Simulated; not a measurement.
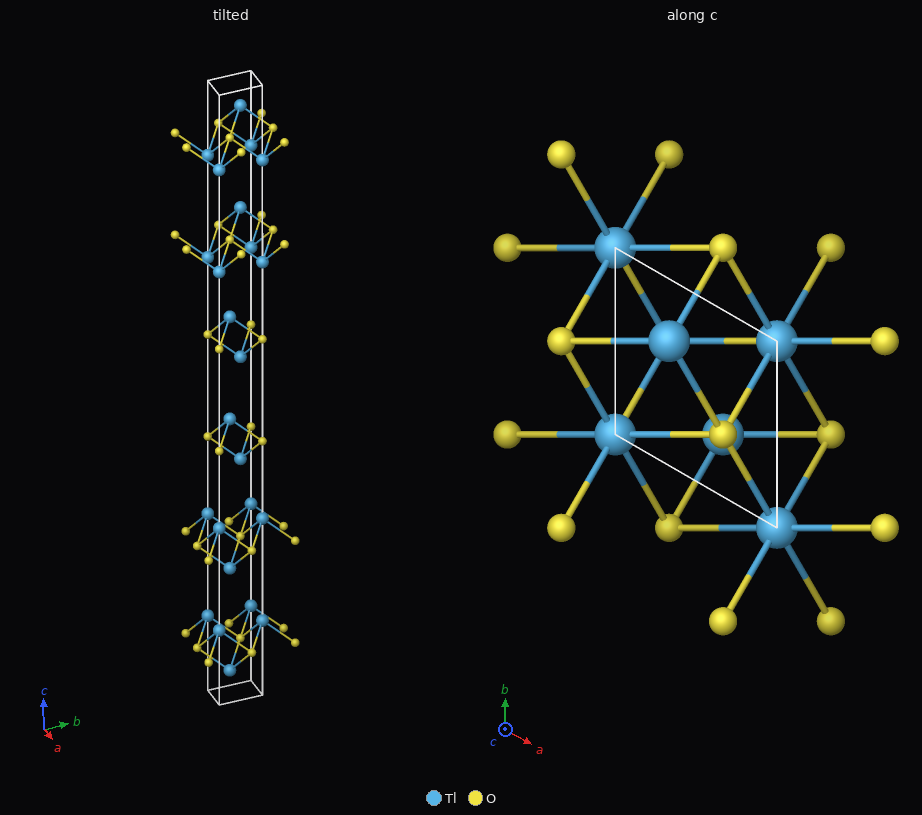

This ball-and-stick model is shown slightly off an axis and along the c axis. The drawn cell (a repeat of the simulation cell) is outlined; an atom on or near a face, edge or corner is repeated at each equivalent position. Some neighbours outside the box are added.

Tl$_{2}$O, a = 3.503 Å, b = 3.503 Å, c = 38.307 Å, α = 89.98°, β = 90.02°, γ = 119.99°. Within 0.01 Å the space group is R-3m (No. 166), rhombohedral (trigonal R). The initial geometry was a structure listed in the Materials Project. Earlier steps of the study, as a rule a relaxation of our own, may have changed the cell and positions, so they can lie some per cent off the listed ones. An electronic-structure calculation with the program was run on it.

This one geometry was computed with an electronic-structure code (DFT, plane waves, PAW) at three levels of theory: HSE06, PBE and r2SCAN.

Which level gives the highest pressure at this volume, and what does that say about its equilibrium volume?

Answer. Highest: PBE (3.5 GPa), which points to the largest equilibrium volume. Lowest, with the smallest volume: HSE06 (1.6 GPa) and r2SCAN (1.3 GPa). Levels within 0.5 GPa of each other can't be told apart.

How does the band gap change with the level of theory?

Answer. PBE: a gap of 0.52 eV, indirect; r2SCAN: a gap of 0.82 eV, indirect; HSE06: a gap of 1.00 eV, indirect.

Collect the results in a table.

Answer.
| level | cutoff (eV) | k-mesh of the run's cell | gap (eV) | pressure (GPa) |
| --- | --- | --- | --- | --- |
| HSE06 | 420 | 6×6×2 | 1.00 | 1.6 |
| PBE | 420 | 8×8×2 | 0.52 | 3.5 |
| r2SCAN | 500 | 8×8×2 | 0.82 | 1.3 |

Gaps are taken on the k-mesh, the band path or extra points of each run.

Wall times with 6 atoms in the input: PBE single point, 4.5 s; r2SCAN single point, 11 s; HSE06 single point, 2.9 min. They ran on 4 threads of Arm Neoverse V1. Launch command: `dft run input.yaml --threads 4 --pin off --max-ram 4608MiB --backend cpu --events-out ev --progress --plain --runs-dir out`. This isn't a like-for-like benchmark. The hosts were shared with other jobs. The program was a development build.
